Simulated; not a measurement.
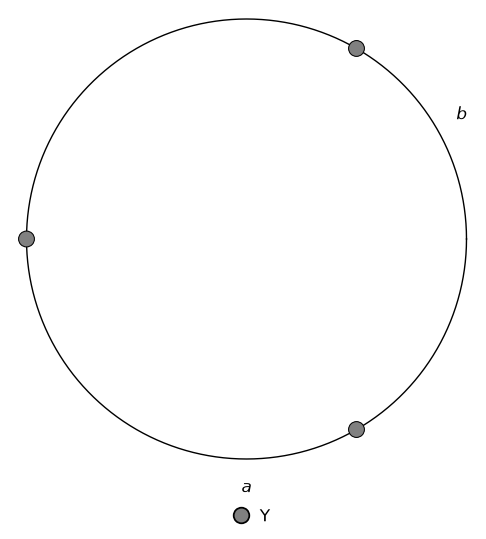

For YHSe, the input geometry of an electronic-structure calculation (not necessarily at equilibrium): directions from one hydrogen atom at (1/3, 2/3, 0) to its bonded neighbours, in stereographic projection down c (filled: above the plane of the page or in it, open: below). The drawing is computed from the coordinates (standard cell, symmetry found to 0.002 Å).

Neighbours are counted up to 2.82 Å for Y; other elements are left out.

```yaml
crystal:
  lattice:
    - [3.84093, 0.00000, 0.00000]
    - [-1.92047, 3.32634, 0.00000]
    - [0.00000, 0.00000, 3.91555]
  atoms:
    - { symbol: Y, position: [0.00000, 0.00000, 0.00000] }
    - { symbol: H, position: [0.33333, 0.66667, 0.00000] }
    - { symbol: Se, position: [0.66667, 0.33333, 0.50000] }
```

Question: How many neighbours are there, and at what angles?

Answer: 3: 3 Y at 2.22 Å. Angles between bonds: 120° (3×).

Question: What is the site's symmetry in the crystal?

Answer: Point group -6m2 (D3h), order 12: one −6 axis, three twofold axes, four mirror planes. In P-6m2 (No. 187) this is Wyckoff position 1c.

Run time: the PBE single point behind this (18 atoms in its input) took 3.4 s (wall time) on 4 threads (processor not recorded). Launch command: `dft run input.yaml --threads 4 --pin off --max-ram 5120MiB --backend cpu --events-out ev --progress --plain --runs-dir out`. The program was a development build.
